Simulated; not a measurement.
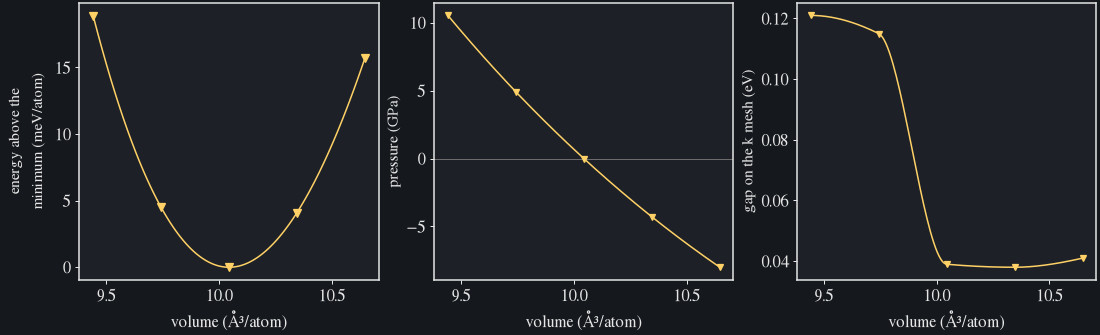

The plot gives the computed energy above the minimum, pressure and gap on the k mesh against volume for CaB₆, space group Pm-3m (No. 221).

Cell as given: a = 4.127 Å, b = 4.127 Å, c = 4.127 Å, α = 90.00°, β = 90.00°, γ = 90.00°; 7 atoms.

Computed with an electronic-structure code: third-order Birch-Murnaghan fit to density functional energies at scaled volumes of the given relaxed cell, shape and atoms relaxed at each volume (as far as symmetry leaves them free); energies count from the fitted minimum; plane waves with PAW datasets, Γ-centred k mesh. Level: PBEsol, no spin polarisation.

wave cutoff 420 eV; k mesh 10×10×10; occupations Gaussian; smearing width 0.1 eV.

**Give the fitted equation-of-state parameters.**

A third-order Birch–Murnaghan fit gives V0 = 10.04 Å³/atom, B0 = 152 GPa and B′ = 3.6.

**Read off the course of the pressure.**

It falls from 10.53 GPa at volume 9.441 Å³/atom to −8.00 GPa at 10.647 Å³/atom, and changes sign near 10.04 Å³/atom.

Caveats: a crossing between the sampled k points may be missed.

The computed values:

```
volume (Å³/atom)  energy above the minimum (meV/atom)  pressure (GPa)  gap on the k mesh (eV)
           9.441                                 18.9           10.53                   0.121
           9.743                                  4.5            4.90                   0.115
          10.044                                  0.0            0.00                   0.039
          10.345                                  4.1           -4.28                   0.038
          10.647                                 15.7           -8.00                   0.041
```

Wall-clock times with 7 atoms in the input, where recorded: PBEsol relaxation (4 runs), 5.3 to 5.5 s each; PBEsol cell relaxation, 6.3 s. They ran on 2 threads of Intel Xeon Platinum 8488C (Sapphire Rapids). Launch command: `dft run input.yaml --threads 2 --pin off --max-ram 5120MiB --backend cpu --events-out ev --progress --plain --runs-dir out`. This isn't a like-for-like benchmark. The hosts were shared, and the program was a development build.
